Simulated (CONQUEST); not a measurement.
## Electronic-structure run of AlN

- system: AlN (P1, 8 atoms in the cell)
- method: Kohn-Sham DFT of a periodic cell, WC, PseudoDojo NC PBEsol, no spin polarisation (CONQUEST 1.3)

The structure derives from a Materials Project entry. It belongs to a series of runs on one base structure; here: atoms moved at random by about 0.15 A.

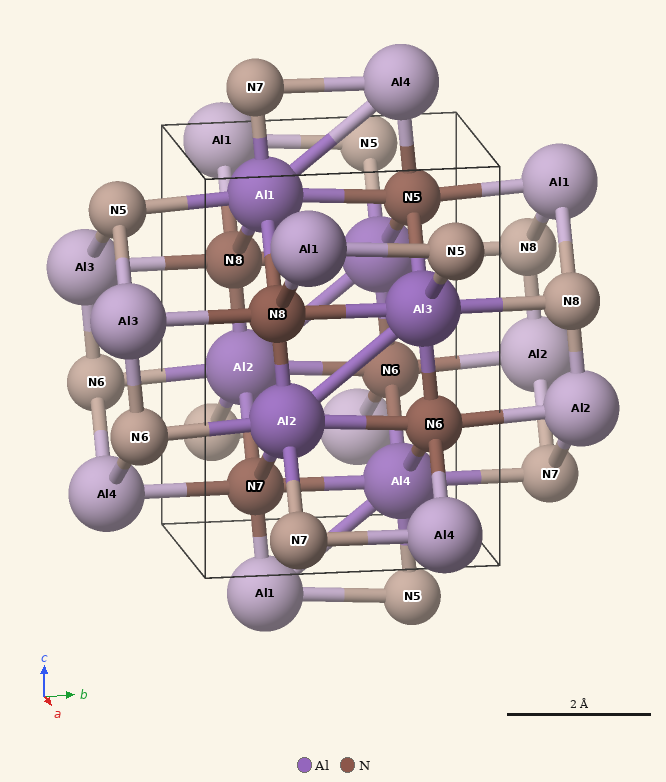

Fig. 1: The structure (ball-and-stick view of the cell of the calculation, seen slightly off an axis; neighbours outside the cell are drawn fainter; atoms are numbered from 1 in the order of the input).

**Key numbers**

- outcome: converged
- space group (tolerance 0.01 Å): P1 (1)
- electrons treated: 32
- Fermi energy of the self-consistent step: −5.651 eV
- gap on the band path: 3.38 eV
- hardware: 1 thread of AMD EPYC (Zen 5), 16 GiB of memory available, shared host
- wall time: 6.1 s
- peak memory: 0.53 GiB

**Notes**

Further notes kept with the run: read_and_write: Functional in input file differs to pseudopotential but proceeding: 104 -116133. Points of doubt noted for this run: output prints bohr positions as angstrom; potential of other functional; small atomic basis.

**Input**
```
IO.Title AlN
IO.Coordinates coords.dat
IO.FractionalAtomicCoords F
IO.Iprint 2
IO.Iprint_init 1
General.NumberOfSpecies 2
General.PseudopotentialType hamann
General.DistanceUnits A
General.FunctionalType 104
General.DifferentFunctional T
AtomMove.TypeOfRun static
AtomMove.FullStress T
Grid.GridCutoff 150
DM.SolutionMethod diagon
Diag.MPMesh F
Diag.kT 0.00099223
minE.SCTolerance 1e-6
SC.MaxIters 100
minE.SelfConsistent F
General.LoadRho T
Diag.KspaceLines T
Diag.NumKptLines 12
Diag.NumKpts 8
IO.writeDOS T
%block ChemicalSpeciesLabel
1 26.980 Al
2 14.010 N
%endblock
%block Diag.KpointLines
0.000000 0.000000 0.000000
0.500000 0.000000 0.000000
0.500000 0.000000 0.000000
0.500000 0.500000 0.000000
0.500000 0.500000 0.000000
0.000000 0.500000 0.000000
0.000000 0.500000 0.000000
0.000000 0.000000 0.000000
0.000000 0.000000 0.000000
0.000000 0.000000 0.500000
0.000000 0.000000 0.500000
0.500000 0.000000 0.500000
0.500000 0.000000 0.500000
0.500000 0.500000 0.500000
0.500000 0.500000 0.500000
0.000000 0.500000 0.500000
0.000000 0.500000 0.500000
0.000000 0.000000 0.500000
0.000000 0.500000 0.000000
0.000000 0.500000 0.500000
0.500000 0.000000 0.500000
0.500000 0.000000 0.000000
0.500000 0.500000 0.000000
0.500000 0.500000 0.500000
%endblock
```

Command:
```bash
Conquest (self-consistent run, then this one in the same folder)
```

**Output**
```
Simulation cell dimensions:     3.3121 A  x     4.1876 A  x     5.7368 A

      Atomic coordinates (A )
         Atom         X         Y         Z  Species
            1    3.1097    2.1964    9.5895        1
            2    6.2392    2.1964    4.1690        1
            3    0.1675    5.8124    7.1128        1
            4    3.2970    5.8124    1.6924        1
            5    2.9521    6.1728    9.3035        2
            6    6.0816    6.1728    3.8831        2
            7    3.0830    1.9351    1.6656        2
            8    6.2125    1.9351    7.0860        2
    Using
        This calculation includes non-local pseudopotentials,
         with a maximum core radius of      8.23709393

    Job title: AlN
    Job to be run: static calculation

    Ground state search:
      Support functions represented with PAO basis
      1:1 PAO to SF mapping
      Non-spin-polarised electrons
      Solving for the K matrix using diagonalisation
      Using Fermi-Dirac smearing

    Integration grid size:     36 x   48 x   60

    Integration grid spacing:  0.092 A  x 0.087 A  x 0.096 A

    Number of species:  2
    --------------------------------------------------------
    |   #  mass (au)  Charge (e)  SF Rad (A )  NSF  Label  |
    --------------------------------------------------------
    |   1     26.980       3.000        4.494    9  Al     |
    |   2     14.010       5.000        3.060    9  N      |
    --------------------------------------------------------

    The functional used will be GGA WC

           radial cut-off to be used is taken to be max PAO cut-off radius for this species:    8.237094

           greatest ang. mom. for making density from PAOs:  2

           radial cut-off to be used is taken to be max PAO cut-off radius for this species:    5.483972

           greatest ang. mom. for making density from PAOs:  2
    Minimum blocs/proc is     1620. Maximum blocs/proc is     1620
    set_atom_dens: In set_atomic_density, electrons :      32.000000000000
 matrix_size & matrix_size_padH =           72          72

    Screened ion int: energy:     -33.047264502717 Ha

          Harris-Foulkes Energy            :       -50.791320523223042 Ha
          (TS=0 as O(N) or entropic contribution is negligible)
          DFT Total Energy                 :       -50.714894899105943 Ha
          Total number of electrons        :        31.999972154131161
      | Number of electrons      =        31.999972
      |* band energy as 2Tr[K.H] =       -16.728892151412854 Ha
      |  screened ion-ion energy =       -33.047264502717368 Ha
      |  Ha correction           =        -2.553520635263616 Ha
      |  XC correction           =         1.538356766170780 Ha
      |* Harris-Foulkes energy   =       -50.791320523223042 Ha
      |* DFT total energy        =       -50.714894899105943 Ha
      |  estimated accuracy      =        -0.076425624117100 Ha
    get_E_and_F: Change in energy during last step of electronic optimisation:  0.00000E+00

    BIBLIOGRAPHY: Please consider citing the following references in the conquest.bib file

    CONQUEST:         Bowler2002pt, Miyazaki2004, Nakata2020
    Basis:            Bowler2019
    DM:               Bowler:2006xr
    Pseudopotentials: Hamann2013, Bowler2019
    XC functional:    Wu2006

    Warnings written to file Conquest_warnings; please check
```

**File coords.dat**
```
    3.3121157420     0.0000000000     0.0000000000
    0.0000000000     4.1875630000     0.0000000000
    0.0000000000     0.0000000000     5.7367527450
8
  1.6455617762   1.1622874236   5.0745306919 1 T T T
  3.3016196472   1.1622874236   2.2061543194 1 T T T
  0.0886140006   3.0757650235   3.7639494487 1 T T T
  1.7446718716   3.0757650235   0.8955730762 1 T T T
  1.5621908548   3.2665168933   4.9232209699 2 T T T
  3.2182487258   3.2665168933   2.0548445974 2 T T T
  1.6314471950   1.0240266560   0.8813860866 2 T T T
  3.2875050660   1.0240266560   3.7497624591 2 T T T
```
